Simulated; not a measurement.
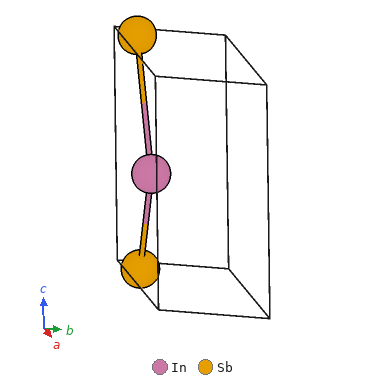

System: InSb, space group Imm2 (No. 44). The picture shows the cell.

The given structure:
```
CELL_PARAMETERS angstrom
-2.92654 3.07944 1.58040
2.92654 -3.07944 1.58040
2.92654 3.07944 -1.58040
ATOMIC_POSITIONS crystal
In 0.59766 0.09766 0.50000
Sb 0.15151 0.15151 0.00000
```

Method: deformation of a crystal at fixed volume, lengths along the axis scaled against those across it, fractional coordinates fixed, by plane-wave density functional theory with PAW datasets, free energies less that of the undisturbed cell, pressure positive in compression; scalar-relativistic. Level: PBEsol, no spin polarisation.

- wave cutoff: 420 eV
- k mesh: 10×10×10
- occupations: Gaussian
- smearing width: 0.15 eV
- k shift: (0, 0, 0) (mesh steps)
- start: as given
- path: axial
- axis direction: (0, 0, 1) (Cartesian unit vector)

Describe the result: the energy change and pressure against relative axial ratio. The relative axial ratio takes the values 0.80, 0.85, 0.92, 0.96, 1.00, 1.05, 1.10, 1.20, 1.30.

The energy change is 284 meV/atom at relative axial ratio 0.80 and 93 meV/atom at 1.30; the lowest computed point is at relative axial ratio 1.05 (−3 meV/atom), and no other minimum shows. The pressure goes from 3.545 GPa at relative axial ratio 0.80 to −0.736 GPa at 1.30, not monotonically, with a low of −3.042 GPa at 1.05, and changes sign near 0.87.

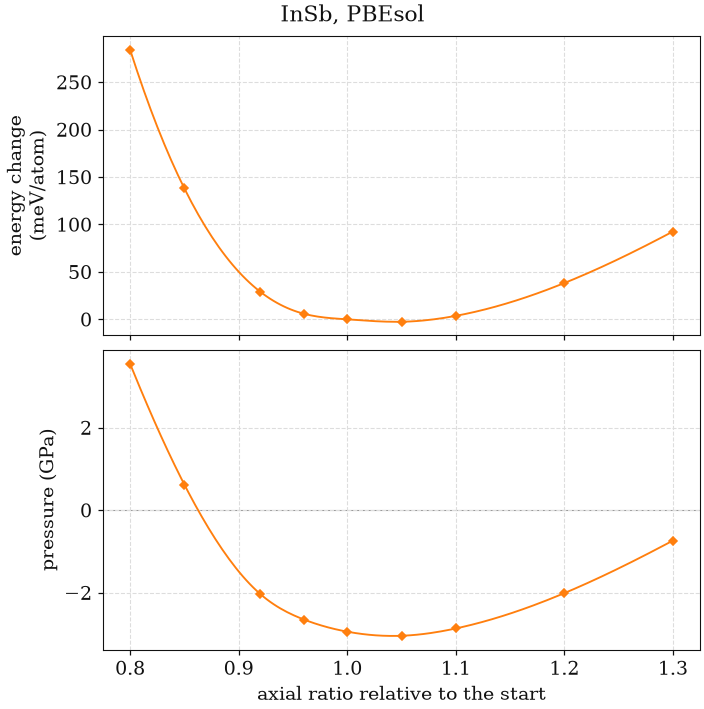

Note: coarse k mesh; reference crystal is not relaxed; the atomic fractions, and in a volume scan the shape, are frozen while scaling, which makes layered, chain and framework solids too stiff.

Run times: 9 of the runs behind this (PBEsol single point; inputs of 2 atoms) took 25 to 32 s of wall time each (median 29 s), on one thread of Intel Xeon at 2.5 GHz (Skylake/Cascade Lake). Launch command: `dft run input.yaml --threads 1 --pin off --max-ram 2560MiB --backend cpu --events-out ev --progress --plain --runs-dir out`. The hosts were shared with other jobs. The program was a development build.
